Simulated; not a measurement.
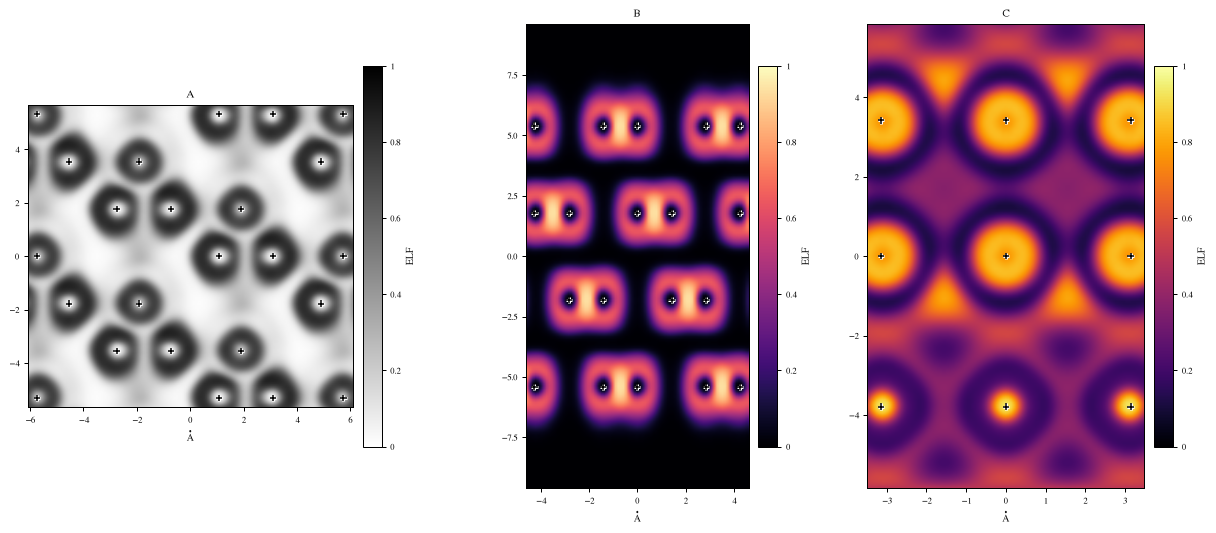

The ELF of 3 systems, each on a plane through atoms (crosses mark nuclei in the plane).

Theory: DFT PBEsol, scalar-relativistic, plane waves, PAW.

System 1: Hf2Cu, the (100) plane of the conventional cell. Space group I4/mmm; computed without spin polarisation.

System 2: C (slab), the (110) plane of the calculation cell, a cut from vacuum to vacuum. 

```xyz
8
Lattice="2.4589 0.0000 0.0000 -1.2295 2.1295 0.0000 0.0000 0.0000 25.8215" Properties=species:S:1:pos:R:3 pbc="T T T"
C     1.2295    0.7098    7.5001
C     0.0000    1.4197    7.5006
C     0.0000    1.4197   11.1068
C     0.0000    0.0000   11.1076
C     0.0000    0.0000   14.7138
C     1.2295    0.7098   14.7146
C     1.2295    0.7098   18.3208
C     0.0000    1.4197   18.3214
```

System 3: MoN2, the (110) plane of the conventional cell. Space group R3m; computed without spin polarisation.

```
Mo N
1.0
    -1.53444    2.65772    0.00000
     3.06888    0.00000    0.00000
     0.00000    0.00000  -11.47474
Mo N
3 6
Direct
  0.00000 0.00000 0.99236
  0.33333 0.66667 0.65903
  0.66667 0.33333 0.32570
  0.00000 0.00000 0.76238
  0.33333 0.66667 0.42905
  0.66667 0.33333 0.09571
  0.66667 0.33333 0.91859
  0.00000 0.00000 0.58526
  0.33333 0.66667 0.25192
```

Q: Match each panel to its system.

A: Panel A is system 3, MoN2: the plane holds Mo and N. Mo–N (1.96 Å): the ELF peaks at about 0.80 in the valence shell of N, 0.6 Å from its nucleus, and drops to about 0.30 between the two atoms. Panel B is system 2, C: the plane holds C. C–C (1.42 Å): the ELF peaks at about 0.95 between the atoms, as expected for a covalent bond. Panel C is system 1, Hf2Cu: the plane holds Hf and Cu. Cu–Cu (3.14 Å): the ELF is about 0.35 at the midpoint.

Wall-clock times: PBEsol single point (8 atoms), 21 s; PBEsol cell relaxation (2 runs, 3 atoms), 2.4 to 8.1 min each. They ran on one thread of various AMD EPYC and Intel Xeon processors. Launch command: `dft run input.yaml --threads 1 --pin off --max-ram 2560MiB --backend cpu --events-out ev --progress --plain --runs-dir out`. The times give a sense of scale, and aren't a controlled comparison. The hosts were shared, and the program was a development build.
